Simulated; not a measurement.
Geometry relaxation of CoSi2 (part 1 of 3)

- system: CoSi2 (slab, 24 atoms in the cell)
- method: DFT PBE+D3(BJ), scalar-relativistic, plane waves, PAW, no spin polarisation

The structure derives from an entry of the Crystallography Open Database. The input holds or restrains some coordinates. It belongs to a series of runs on one base structure; here: clean slab, lower planes held.

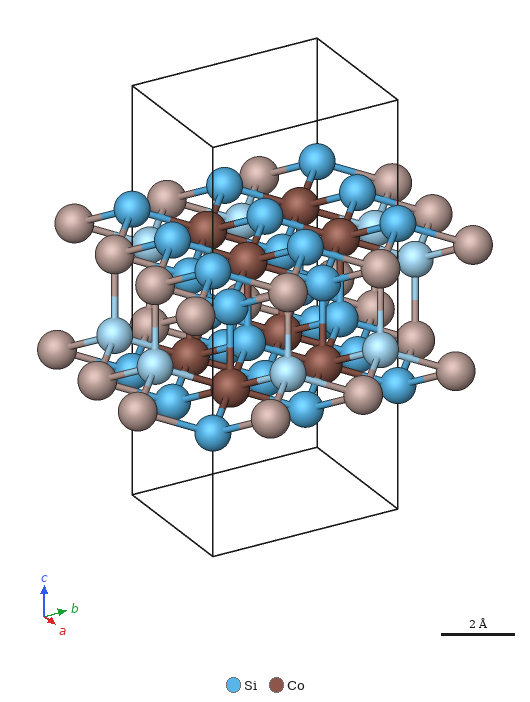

Figure 1. The starting structure (ball-and-stick view of the cell of the calculation, with the vacuum cut short, seen slightly off an axis; neighbours outside the cell are drawn fainter). Near neighbours in the crystal (not all of them lie inside the picture): Si has 3 Co at 2.30 Å; Co has 7 Si at 2.30 Å; Si has 4 Co at 2.30 Å.

Key numbers:

| quantity | value |
| --- | --- |
| outcome | converged under the restraints of the input |
| electrons treated | 200 |
| free energy | −51191.8616 eV |
| vacuum level above the Fermi level, top face | 5.05 eV |
| vacuum level above the Fermi level, bottom face | 4.94 eV |
| Fermi energy | 0.473 eV |
| gap on the k-point mesh | none (metallic) |
| final volume | 1003.55 Å³ |
| vacuum level above the Fermi level (upper face) | 5.05 eV |
| largest force (length of the vector) at the end, held atoms and coordinates included | 0.681 eV/Å |
| hardware | 8 threads of Intel Xeon (Sapphire Rapids), 32 GiB of memory available, shared host |
| wall time | 18 s (CPU time 2.1 min) |
| peak memory | 1.9 GiB |

Remarks:

The program warns: the exchange-correlation potential is rough where the density is thin. The run has no spin polarisation, so a magnetic state may lie lower.

Input file:
```yaml
crystal:
  lattice:
    - [7.5013146836, 0.0, 0.0]
    - [-3.7506573418, 6.4963290778, 0.0]
    - [0.0, 0.0, 20.5935983437]
  atoms:
    - { symbol: Si, position: [0.5, 0.5, 0.3884702356] }
    - { symbol: Si, position: [0.5, 0.0, 0.3884702356] }
    - { symbol: Si, position: [0.0, 0.5, 0.3884702356] }
    - { symbol: Si, position: [0.0, 0.0, 0.3884702356] }
    - { symbol: Co, position: [0.3333333333, 0.1666666667, 0.4256468237] }
    - { symbol: Co, position: [0.3333333333, 0.6666666667, 0.4256468237] }
    - { symbol: Co, position: [0.8333333333, 0.1666666667, 0.4256468237] }
    - { symbol: Co, position: [0.8333333333, 0.6666666667, 0.4256468237] }
    - { symbol: Si, position: [0.6666666667, 0.3333333333, 0.4628234119] }
    - { symbol: Si, position: [0.6666666667, 0.8333333333, 0.4628234119] }
    - { symbol: Si, position: [0.1666666667, 0.3333333333, 0.4628234119] }
    - { symbol: Si, position: [0.1666666667, 0.8333333333, 0.4628234119] }
    - { symbol: Si, position: [0.8333333333, 0.6666666667, 0.5371765881] }
    - { symbol: Si, position: [0.8333333333, 0.1666666667, 0.5371765881] }
    - { symbol: Si, position: [0.3333333333, 0.6666666667, 0.5371765881] }
    - { symbol: Si, position: [0.3333333333, 0.1666666667, 0.5371765881] }
    - { symbol: Co, position: [0.6666666667, 0.3333333333, 0.5743531763] }
    - { symbol: Co, position: [0.6666666667, 0.8333333333, 0.5743531763] }
    - { symbol: Co, position: [0.1666666667, 0.3333333333, 0.5743531763] }
    - { symbol: Co, position: [0.1666666667, 0.8333333333, 0.5743531763] }
    - { symbol: Si, position: [0.0, 0.5, 0.6115297644] }
    - { symbol: Si, position: [0.0, 0.0, 0.6115297644] }
    - { symbol: Si, position: [0.5, 0.5, 0.6115297644] }
    - { symbol: Si, position: [0.5, 0.0, 0.6115297644] }
basis:
  ecutwfc: 420
kpoints:
  mp_grid: { grid: [3, 3, 1] }
hamiltonian:
  xc: pbe
  dispersion: d3bj
scf:
  occupations: { method: gaussian, width: 0.1 }
output:
  forces: true
  eigenvalues: true
  write_density: true
  write_potential: true
  elf: true
  volumetric_format: npy
relax:
  adjacent_minimum: "off"
  f_tol: 0.03
  max_steps: 70
  constraints: [{ sites: [0, 1, 2, 3, 4, 5, 6, 7, 8, 9, 10, 11] }]
efield:
  axis: 3
  dipole_correction: true
  ramp_width: 0.04
```

Run as:
```bash
dft run input.yaml --threads 8 --pin off --max-ram 20480MiB --backend cpu --events-out ev --progress --plain --runs-dir out
```

Output:
```
Engine: dft, x86_64-unknown-linux-gnu
Pseudopotentials: kind: paw
Pseudopotential: Si, paw, valence charge 4, recommended cutoff 420 eV (normal), Si.paw
Pseudopotential: Co, paw, valence charge 17, recommended cutoff 420 eV (normal), Co.paw
Functional definition: PBE
  parameter kappa = 0.804
  parameter beta = 0.06672455060314922
  exchange = pbe_x(kappa = kappa, mu = beta*pi^2/3)
  correlation = pbe_c(beta = beta)
Crystal: 24 atoms, lattice volume = 1003.547 Å³
Basis set: ecut = 420 eV, 19677 PW (Γ), exchange–correlation on 108×108×288 points (8 copies of the dense FFT grid, shifted against one another)
Bands: 124, of which v1, the nominal top of the filled ones, is band 100 counted from 1 (99 counted from 0)
Symmetry: 24 space group operations
k-points: 3 of 9 (time reversal used)
Non-local potential: Si, projectors of the file, l = 0: 2, l = 1: 2, l = 2: 2
Non-local potential: Co, projectors of the file, l = 0: 3, l = 1: 2, l = 2: 3, l = 3: 1
PAW form: soft (Blöchl's): semilocal exchange-correlation on the pseudo side does not see the compensation charge
PAW one-centre angular grid: Si, 110 points (default); XC on 64 Gauss nodes
PAW one-centre angular grid: Co, 590 points (default); XC on 64 Gauss nodes
Initial density: superposition of atomic densities (neutral atoms: chi_scale 0, normalization atom), corrected by the library's trained network
Initial wavefunctions: pseudopotential atomic-orbital guess
Functional: x = pbe(κ = 0.804, μ = 0.2195149727645171), c = pbe(β = 0.06672455060314922)
SCF iter   1: F=—  HF=-51191.805136 eV  |F-HF|=—  |Δ(HF+E_count)|=         —  Δρ=5.88e-3  dr2=3.15e-1  ethr=1.77e-3  p=-0.000 e·Å  D=-1.06e-13 V/Å  ΔV_dip=0.00 eV  dr2_dipole=1.90e-8  V_vac-E_F(+/−)=4.84/4.84 eV  ⟨swp⟩=8.3  Hψ=1820  notcnv=0  defer=9
efield: sawtooth ramp at fractional position 0.9800 (placed from the atoms, in the widest stretch of the axis that holds none; the zero of the levels goes with the place), width 0.0400; the density the first Hamiltonian is built on has a dipole p = -0.000 e·Å; the dipole correction subtracts the counter field D = -1.06e-13 V/Å, which shifts the + side's vacuum level by +0.00 eV against the − side's; the planar-averaged density in the ramp window peaks in size at 9.9e-6 e/Å³
preconditioner: auto → LDOS  [insulator: Δε(μ)=0.182 eV  Ē_g=6.251 eV  σ=0.100 eV  W_gap=0.65  n_scr=174 (ndim 8)  ℏωp=13.7 eV  f_vac=0.603  D(μ)=10.37/eV (n_scr^D=50)  ε∞_Penn≈5.8  β→1.0]
SCF iter   2: F=—  HF=-51191.799528 eV  |F-HF|=—  |Δ(HF+E_count)|=   5.61e-3  Δρ=7.24e-3  dr2=3.73e-1  ethr=1.57e-4  p=0.000 e·Å  D=6.24e-6 V/Å  ΔV_dip=-0.00 eV  dr2_dipole=6.28e-10  V_vac-E_F(+/−)=5.03/5.03 eV  ⟨swp⟩=2.7  Hψ=852  notcnv=0  defer=47
SCF iter   3: F=—  HF=-51191.783250 eV  |F-HF|=—  |Δ(HF+E_count)|=   1.63e-2  Δρ=2.91e-3  dr2=5.34e-2  ethr=1.57e-4  p=-0.000 e·Å  D=-8.97e-6 V/Å  ΔV_dip=0.00 eV  dr2_dipole=3.15e-9  V_vac-E_F(+/−)=4.93/4.93 eV  ⟨swp⟩=2.0  Hψ=505  notcnv=0  defer=47
SCF iter   4: F=—  HF=-51191.777426 eV  |F-HF|=—  |Δ(HF+E_count)|=   5.82e-3  Δρ=4.85e-4  dr2=1.58e-3  ethr=2.67e-5  p=-0.000 e·Å  D=-2.54e-6 V/Å  ΔV_dip=0.00 eV  dr2_dipole=6.23e-9  V_vac-E_F(+/−)=4.93/4.93 eV  ⟨swp⟩=2.0  Hψ=457  notcnv=0  defer=47
SCF iter   5: F=—  HF=-51191.777496 eV  |F-HF|=—  |Δ(HF+E_count)|=   6.94e-5  Δρ=5.80e-5  dr2=2.62e-5  ethr=7.88e-7  p=-0.000 e·Å  D=-9.95e-7 V/Å  ΔV_dip=0.00 eV  dr2_dipole=1.22e-10  V_vac-E_F(+/−)=4.93/4.93 eV  ⟨swp⟩=2.3  Hψ=665  notcnv=0  defer=21
SCF iter   6: F=—  HF=-51191.777556 eV  |F-HF|=—  |Δ(HF+E_count)|=   6.02e-5  Δρ=9.31e-5  dr2=5.79e-5  ethr=1.12e-8  p=0.000 e·Å  D=4.15e-7 V/Å  ΔV_dip=-0.00 eV  dr2_dipole=6.59e-10  V_vac-E_F(+/−)=4.93/4.93 eV  ⟨swp⟩=26.0  Hψ=4640  notcnv=0
SCF iter   7: F=-51191.777544 eV  HF=-51191.777551 eV  |F-HF|=6.32e-6  |Δ(HF+E_count)|=   5.35e-6  Δρ=3.34e-5  dr2=7.15e-6  ethr=1.12e-8  p=-0.000 e·Å  D=-5.63e-8 V/Å  ΔV_dip=0.00 eV  dr2_dipole=5.16e-10  V_vac-E_F(+/−)=4.93/4.93 eV  ⟨swp⟩=14.0  Hψ=3432  notcnv=0
SCF 1 converged in 7 iterations: F = -51191.777544 eV  dr2 = 7.15e-6
  greatest PAW one-centre occupation: 1.000 electrons in one spin orbital (limit 2), on the Co atom at site 19 (counted from 0), in its partial waves of l = 0
relax step   1: F+E_penalty+E_count = -51191.77754447 eV  Δ(F+E_penalty+E_count) = +0.000e0 eV  max|allowed force component| = 6.069e-1 eV/Å  Δτ_max = 0.0000 Å  (7 SCF iters, dr2 threshold 2.25e-5 eV, accepted)
Initial density: handed on by an earlier stage of this run
Initial wavefunctions: those handed on with the density
iter 1 solved again at ethr=1.29e-5 eV; its pass at ethr=3.10e-3 eV (dr2=2.57e-2 eV) is discarded
SCF iter   1: F=—  HF=-51191.838615 eV  |F-HF|=—  |Δ(HF+E_count)|=         —  Δρ=9.32e-4  dr2=2.74e-2  ethr=1.29e-5  p=0.000 e·Å  D=5.65e-7 V/Å  ΔV_dip=-0.00 eV  dr2_dipole=7.67e-3  V_vac-E_F(+/−)=4.95/4.95 eV  ⟨swp⟩=2.0  Hψ=1047  notcnv=0  defer=49
efield: sawtooth ramp at fractional position 0.9800 (handed on by an earlier solve), width 0.0400; the density the first Hamiltonian is built on has a dipole p = 0.000 e·Å; the dipole correction subtracts the counter field D = 5.65e-7 V/Å, which shifts the + side's vacuum level by -0.00 eV against the − side's; the planar-averaged density in the ramp window peaks in size at 6.7e-6 e/Å³
preconditioner: auto → LDOS  [insulator: Δε(μ)=0.205 eV  Ē_g=6.288 eV  σ=0.100 eV  W_gap=0.70  n_scr=174 (ndim 8)  ℏωp=13.7 eV  f_vac=0.605  D(μ)=10.82/eV (n_scr^D=50)  ε∞_Penn≈5.7  β→1.0]
SCF iter   2: F=—  HF=-51191.838005 eV  |F-HF|=—  |Δ(HF+E_count)|=   6.10e-4  Δρ=8.04e-4  dr2=2.04e-2  ethr=1.29e-5  p=-0.031 e·Å  D=-5.67e-3 V/Å  ΔV_dip=0.12 eV  dr2_dipole=4.74e-3  V_vac-E_F(+/−)=5.05/4.93 eV  ⟨swp⟩=2.0  Hψ=526  notcnv=0  defer=49
SCF iter   3: F=—  HF=-51191.836466 eV  |F-HF|=—  |Δ(HF+E_count)|=   1.54e-3  Δρ=2.89e-4  dr2=1.53e-3  ethr=1.02e-5  p=-0.015 e·Å  D=-2.64e-3 V/Å  ΔV_dip=0.05 eV  dr2_dipole=2.48e-4  V_vac-E_F(+/−)=4.99/4.94 eV  ⟨swp⟩=2.0  Hψ=510  notcnv=0  defer=49
SCF iter   4: F=—  HF=-51191.836300 eV  |F-HF|=—  |Δ(HF+E_count)|=   1.65e-4  Δρ=7.84e-5  dr2=6.03e-5  ethr=7.66e-7  p=-0.017 e·Å  D=-3.03e-3 V/Å  ΔV_dip=0.06 eV  dr2_dipole=7.83e-7  V_vac-E_F(+/−)=5.00/4.94 eV  ⟨swp⟩=2.3  Hψ=578  notcnv=0  defer=49
SCF iter   5: F=-51191.836313 eV  HF=-51191.836319 eV  |F-HF|=6.06e-6  |Δ(HF+E_count)|=   1.93e-5  Δρ=2.38e-5  dr2=1.00e-5  ethr=1.15e-8  p=-0.018 e·Å  D=-3.19e-3 V/Å  ΔV_dip=0.07 eV  dr2_dipole=1.37e-6  V_vac-E_F(+/−)=5.00/4.94 eV  ⟨swp⟩=23.3  Hψ=4466  notcnv=0
SCF 2 converged in 5 iterations: F = -51191.836313 eV  dr2 = 1.00e-5
  greatest PAW one-centre occupation: 1.000 electrons in one spin orbital (limit 2), on the Co atom at site 7 (counted from 0), in its partial waves of l = 0
relax step   2: F+E_penalty+E_count = -51191.83631332 eV  Δ(F+E_penalty+E_count) = -5.877e-2 eV  max|allowed force component| = 3.262e-1 eV/Å  Δτ_max = 0.0268 Å  (5 SCF iters, dr2 threshold 2.30e-5 eV, accepted)
SCF iter   1: F=—  HF=-51191.866150 eV  |F-HF|=—  |Δ(HF+E_count)|=         —  Δρ=1.19e-3  dr2=2.68e-2  ethr=1.05e-4  p=-0.018 e·Å  D=-3.19e-3 V/Å  ΔV_dip=0.07 eV  dr2_dipole=2.70e-3  V_vac-E_F(+/−)=5.01/4.94 eV  ⟨swp⟩=2.0  Hψ=677  notcnv=0  defer=49
efield: sawtooth ramp at fractional position 0.9800 (handed on by an earlier solve), width 0.0400; the density the first Hamiltonian is built on has a dipole p = -0.018 e·Å; the dipole correction subtracts the counter field D = -3.19e-3 V/Å, which shifts the + side's vacuum level by +0.07 eV against the − side's; the planar-averaged density in the ramp window peaks in size at 5.4e-6 e/Å³
preconditioner: auto → LDOS  [insulator: Δε(μ)=0.184 eV  Ē_g=6.291 eV  σ=0.100 eV  W_gap=0.56  n_scr=174 (ndim 8)  ℏωp=13.7 eV  f_vac=0.605  D(μ)=9.83/eV (n_scr^D=38)  ε∞_Penn≈5.7  β→1.0]
SCF iter   2: F=—  HF=-51191.867256 eV  |F-HF|=—  |Δ(HF+E_count)|=   1.11e-3  Δρ=1.10e-3  dr2=5.19e-2  ethr=1.34e-5  p=-0.060 e·Å  D=-1.09e-2 V/Å  ΔV_dip=0.22 eV  dr2_dipole=1.04e-2  V_vac-E_F(+/−)=5.16/4.93 eV  ⟨swp⟩=3.0  Hψ=745  notcnv=0  defer=49
SCF iter   3: F=—  HF=-51191.859698 eV  |F-HF|=—  |Δ(HF+E_count)|=   7.56e-3  Δρ=1.44e-4  dr2=2.59e-4  ethr=1.34e-5  p=-0.034 e·Å  D=-6.09e-3 V/Å  ΔV_dip=0.13 eV  dr2_dipole=5.91e-6  V_vac-E_F(+/−)=5.06/4.94 eV  ⟨swp⟩=2.0  Hψ=514  notcnv=0  defer=49
SCF iter   4: F=—  HF=-51191.859886 eV  |F-HF|=—  |Δ(HF+E_count)|=   1.89e-4  Δρ=1.41e-4  dr2=1.53e-4  ethr=1.30e-7  p=-0.034 e·Å  D=-6.16e-3 V/Å  ΔV_dip=0.13 eV  dr2_dipole=7.78e-7  V_vac-E_F(+/−)=5.07/4.94 eV  ⟨swp⟩=3.0  Hψ=706  notcnv=0  defer=49
SCF iter   5: F=—  HF=-51191.859883 eV  |F-HF|=—  |Δ(HF+E_count)|=   3.05e-6  Δρ=4.86e-5  dr2=4.75e-5  ethr=7.64e-8  p=-0.035 e·Å  D=-6.24e-3 V/Å  ΔV_dip=0.13 eV  dr2_dipole=8.90e-6  V_vac-E_F(+/−)=5.07/4.94 eV  ⟨swp⟩=2.0  Hψ=459  notcnv=0  defer=49
SCF iter   6: F=-51191.859890 eV  HF=-51191.859888 eV  |F-HF|=1.46e-6  |Δ(HF+E_count)|=   4.99e-6  Δρ=1.28e-5  dr2=5.07e-6  ethr=3.33e-9  p=-0.034 e·Å  D=-6.20e-3 V/Å  ΔV_dip=0.13 eV  dr2_dipole=1.51e-6  V_vac-E_F(+/−)=5.07/4.94 eV  ⟨swp⟩=22.0  Hψ=3983  notcnv=0
SCF 3 converged in 6 iterations: F = -51191.859890 eV  dr2 = 5.07e-6
relax step   3: F+E_penalty+E_count = -51191.85988956 eV  Δ(F+E_penalty+E_count) = -2.358e-2 eV  max|allowed force component| = 6.637e-2 eV/Å  Δτ_max = 0.0188 Å  (6 SCF iters, dr2 threshold 6.65e-6 eV, accepted)
```
